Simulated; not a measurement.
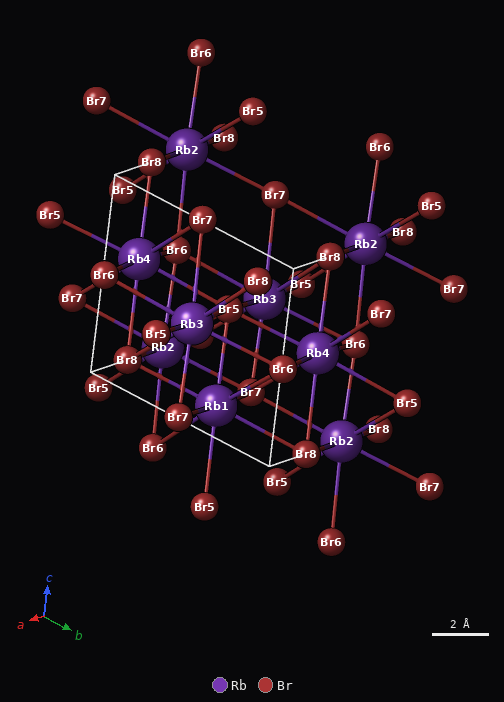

Fig. 1: The structure (ball-and-stick view of the cell of the calculation, seen slightly off an axis; bonded neighbours outside the cell are drawn too; atoms are numbered from 1 in the order of the input).

## Two runs on RbBr

System: RbBr (8 atoms in the cell).
Method of run A: DFT PBE, scalar-relativistic, plane waves, PAW, no spin polarisation.

The structure derives from a Materials Project entry. Text and figures count atoms from 1; the logs count them from 0 in places.

### The input, run A
```yaml
crystal:
  lattice:
    - [-4.1929010518, 4.1929010518, 4.1929010518]
    - [4.1929010518, -4.1929010518, 4.1929010518]
    - [4.1929010518, 4.1929010518, -4.1929010518]
  atoms:
    - { symbol: Rb, position: [0.5053702315, 0.5002773605, 0.007373323] }
    - { symbol: Rb, position: [0.017517309, 0.0035482175, 0.0052180579] }
    - { symbol: Rb, position: [-0.0003743542, 0.5007517922, 0.4849468233] }
    - { symbol: Rb, position: [0.497884694, -0.0018476829, 0.508636299] }
    - { symbol: Br, position: [0.4966290116, 0.5011271208, 0.4953899899] }
    - { symbol: Br, position: [-0.0060486624, 0.0072340436, 0.4946485838] }
    - { symbol: Br, position: [6.84189e-05, 0.4903847498, 0.0063628754] }
    - { symbol: Br, position: [0.4889533516, -0.0014756015, -0.0025759522] }
basis:
  ecutwfc: 420
kpoints:
  mp_grid: { grid: [4, 4, 4] }
hamiltonian:
  xc: pbe
scf:
  occupations: { method: gaussian, width: 0.05 }
output:
  forces: true
  stress: true
  eigenvalues: true
```

Launched with:
```bash
dft run input.yaml --threads 1 --pin off --max-ram 2560MiB --backend cpu --events-out ev --progress --plain --runs-dir out
```

Hardware: 1 thread of Arm Neoverse V2, 24 GiB of memory available, shared host.

### Output, shortened to warnings, some set-up lines, iterations and results (run A)
```
Basis set: ecut = 420 eV, 5775 PW (Γ), exchange–correlation on 100×100×100 points (8 copies of the dense FFT grid, shifted against one another)
Symmetry: 1 space group operations
k-points: 36 of 64 (time reversal used)
Initial density: superposition of atomic densities (neutral atoms: chi_scale 0, normalization atom), corrected by the library's trained network
[...]
SCF iter   1: F=—  HF=-24215.808762 eV  |F-HF|=—  |Δ(HF+E_count)|=         —  Δρ=3.98e-4  dr2=6.68e-4  ethr=1.77e-3  ⟨swp⟩=12.1  Hψ=8109  notcnv=0
SCF iter   2: F=—  HF=-24215.809754 eV  |F-HF|=—  |Δ(HF+E_count)|=   9.92e-4  Δρ=1.99e-4  dr2=1.63e-4  ethr=1.04e-6  ⟨swp⟩=3.6  Hψ=3836  notcnv=0  defer=20
SCF iter   3: F=—  HF=-24215.810108 eV  |F-HF|=—  |Δ(HF+E_count)|=   3.54e-4  Δρ=5.88e-5  dr2=6.79e-6  ethr=2.55e-7  ⟨swp⟩=2.0  Hψ=2350  notcnv=0  defer=15
SCF iter   4: F=—  HF=-24215.809961 eV  |F-HF|=—  |Δ(HF+E_count)|=   1.48e-4  Δρ=1.68e-5  dr2=1.16e-6  ethr=1.06e-8  ⟨swp⟩=2.0  Hψ=2341  notcnv=0  defer=15
SCF iter   5: F=-24215.809963 eV  HF=-24215.809963 eV  |F-HF|=2.16e-8  |Δ(HF+E_count)|=   2.59e-6  Δρ=2.19e-6  dr2=9.31e-9  ethr=1.82e-9  ⟨swp⟩=2.0  Hψ=2350  notcnv=0  …
SCF iter   6: F=-24215.809963 eV  HF=-24215.809963 eV  |F-HF|=1.46e-10  |Δ(HF+E_count)|=   2.42e-8  Δρ=5.09e-7  dr2=7.34e-10  ethr=1.45e-11  ⟨swp⟩=8.6  Hψ=6529  notcnv=0
SCF 1 converged in 6 iterations: F = -24215.809963 eV  dr2 = 7.34e-10
SCF converged after 6 iterations
Free energy (F): -24215.809963 eV
Harris-Foulkes:  -24215.809963 eV  (|F-HF|=1.46e-10)
Internal energy: -24215.809963 eV  (E = F + TS)
E sigma→0 (E₀):  -24215.809963 eV
Fermi energy:    4.319954 eV
--- Per-component energies (eV) ---
  E_band       = -388.877319
  E_kinetic    = 1306.464732
  E_local      = -2949.248018  (includes V_loc(G=0)·N_el)
  E_nonlocal   = 972.827005
  E_hartree    = 720.942061
  E_xc         = -1584.204990
  E_vxc        = -966.827003  (∫ρ·V_xc dr)
  E_paw        = -19458.236032  (= ΣΔE_a)
  E_vpaw       = -193.978052  (= ΣTr[D̂ρ^β])
  E_aug_tail   = -0.000004  (compensation charges beyond the density's cutoff)
  E_ewald      = -3224.354716
  E_smearing   = -0.000000  (= −TS)
  E_closure    = 0.000000  (closes the sum)
  Σ components = -24215.809963   (vs F -24215.809963, Δ=0.00e0)
--- Forces (eV/Å), atoms counted from 1 ---
  atom   1  Rb     0.01319218    -0.10374606     0.04101080
  atom   2  Rb     0.00412685    -0.07918318    -0.09849220
  atom   3  Rb     0.06487454     0.07560836    -0.10790003
  atom   4  Rb    -0.01255590    -0.01160849     0.06970948
  atom   5  Br     0.02081468     0.12116059     0.02035847
  atom   6  Br    -0.03699591     0.05194762    -0.00579104
  atom   7  Br     0.00331739    -0.09730432     0.07203654
  atom   8  Br    -0.05677265     0.04312327     0.00906665
  max |Σ_I F_I| component: 2.21e-6 eV/Å
--- Stress (GPa, compression-positive) ---
        0.110331       0.005278      -0.049066
        0.005278       0.124295      -0.001579
       -0.049066      -0.001579       0.119041
  P = ⅓ Tr σ = 0.1179 GPa (1.179 kbar)
```

For run B the input was changed thus:
```diff
-  xc: pbe
+  xc: lda
+  algorithm: direct_min
```

What does this change do to the results?

The total energies belong to different methods, so their difference says nothing on which is more stable or more accurate. The gap on the mesh goes from 3.93 to 3.53 eV. The pressure goes from 0.12 to −2.39 GPa. The largest force goes from 0.147 to 0.102 eV/Å. The functional changes from PBE to LDA. Along LDA, PBEsol, PBE and RPBE the binding weakens and the preferred volume grows, so the same cell is under more pressure with the later ones. On the same kind of shared host run B took about 3.3 times as long.

### Output, shortened to warnings, some set-up lines, iterations and results (run B)
```
Basis set: ecut = 420 eV, 5775 PW (Γ)
Symmetry: 1 space group operations
k-points: 36 of 64 (time reversal used)
Initial density: superposition of atomic densities (neutral atoms: chi_scale 0, normalization atom), corrected by the library's trained network
[...]
SCF iter   1: F=—  HF=-23472.085992 eV  |F-HF|=—  |Δ(HF+E_count)|=         —  Δρ=4.18e-3  dr2=4.11e-2  ethr=1.77e-3  ⟨swp⟩=15.4  Hψ=7250  notcnv=1
SCF iter   2: F=—  HF=-23472.081415 eV  |F-HF|=—  |Δ(HF+E_count)|=   4.58e-3  Δρ=1.10e-3  dr2=6.59e-3  ethr=6.41e-5  ⟨swp⟩=4.6  Hψ=3719  notcnv=0  defer=23
SCF iter   3: F=—  HF=-23472.079150 eV  |F-HF|=—  |Δ(HF+E_count)|=   2.27e-3  Δρ=1.47e-4  dr2=6.92e-5  ethr=9.40e-8  ⟨swp⟩=4.1  Hψ=6754  notcnv=0  defer=5
SCF iter   4: F=—  HF=-23472.079123 eV  |F-HF|=—  |Δ(HF+E_count)|=   2.68e-5  Δρ=2.94e-5  dr2=3.12e-6  ethr=9.40e-8  ⟨swp⟩=3.1  Hψ=2962  notcnv=0  defer=5
SCF iter   5: F=—  HF=-23472.079122 eV  |F-HF|=—  |Δ(HF+E_count)|=   1.09e-6  Δρ=3.63e-6  dr2=9.25e-8  ethr=4.88e-9  ⟨swp⟩=3.1  Hψ=2922  notcnv=0  defer=2
SCF iter   6: F=-23472.079122 eV  HF=-23472.079122 eV  |F-HF|=3.96e-9  |Δ(HF+E_count)|=   1.94e-8  Δρ=9.45e-7  dr2=4.70e-9  ethr=1.45e-10  ⟨swp⟩=3.1  Hψ=3407  notcnv=0  …
SCF 1 converged in 6 iterations: F = -23472.079122 eV  dr2 = 4.70e-9
  Residual-converged pass: ⟨swp⟩=3.0  Hψ=3377  notcnv=0  max |occ|·‖R‖ = 6.0e-6 eV (tolerance 6.7e-6 eV)  dr2=4.52e-9  dr2_onsite=1.80e-10  max |Δocc| = 0.0e0
SCF converged after 6 iterations
Stability not checked: this state was not tested for a lower state beside it, because a direct minimisation reached the state, and no test of it is asked (direct_minimisation; see scf.lower_state_search)
Free energy (F): -23472.079122 eV
Harris-Foulkes:  -23472.079122 eV  (|F-HF|=3.96e-9)
Internal energy: -23472.079122 eV  (E = F + TS)
E sigma→0 (E₀):  -23472.079122 eV
Fermi energy:    3.823408 eV
--- Per-component energies (eV) ---
  E_band       = -406.387174
  E_kinetic    = 1306.242646
  E_local      = -2970.264850  (includes V_loc(G=0)·N_el)
  E_nonlocal   = 995.317265
  E_hartree    = 718.434276
  E_xc         = -1562.480140
  E_vxc        = -966.708877  (∫ρ·V_xc dr)
  E_paw        = -18736.884678  (= ΣΔE_a)
  E_vpaw       = -207.842926  (= ΣTr[D̂ρ^β])
  E_aug_tail   = -0.000007  (compensation charges beyond the density's cutoff)
  E_ewald      = -3224.354716
  E_core_change = 1.911082  (= ΣΔE_core)
  E_smearing   = -0.000000  (= −TS)
  E_closure    = 0.000000  (closes the sum)
  Σ components = -23472.079122   (vs F -23472.079122, Δ=0.00e0)
--- Forces (eV/Å), atoms counted from 1 ---
  atom   1  Rb     0.01886440    -0.07680578     0.02445552
  atom   2  Rb     0.00955463    -0.05174151    -0.05735179
  atom   3  Rb     0.02884533     0.05865512    -0.07892260
  atom   4  Rb    -0.01350148     0.00322559     0.05364891
  atom   5  Br     0.00903587     0.07441614     0.01737504
  atom   6  Br    -0.04005423     0.04261932    -0.00538577
  atom   7  Br     0.01834396    -0.05919332     0.03696169
  atom   8  Br    -0.03107203     0.00882905     0.00923109
  max |Σ_I F_I| component: 1.64e-5 eV/Å
--- Stress (GPa, compression-positive) ---
       -2.396300       0.005880      -0.042581
        0.005880      -2.375869      -0.002537
       -0.042581      -0.002537      -2.384311
  P = ⅓ Tr σ = -2.3855 GPa (-23.855 kbar)
```

### The two runs side by side

| quantity | run A | run B |
| --- | --- | --- |
| outcome | converged | converged |
| free energy per atom (eV) | −3026.9762 | −2934.0099 |
| gap on the mesh (eV) | 3.93 | 3.53 |
| pressure (GPa) | 0.12 | −2.39 |
| largest force (eV/Å) | 0.147 | 0.102 |
| SCF iterations | 6 | – |
| irreducible k-points | 36 | 36 |
| plane waves at Γ | 5775 | 5775 |
| wall time (shared host) | 24 s | 80 s |
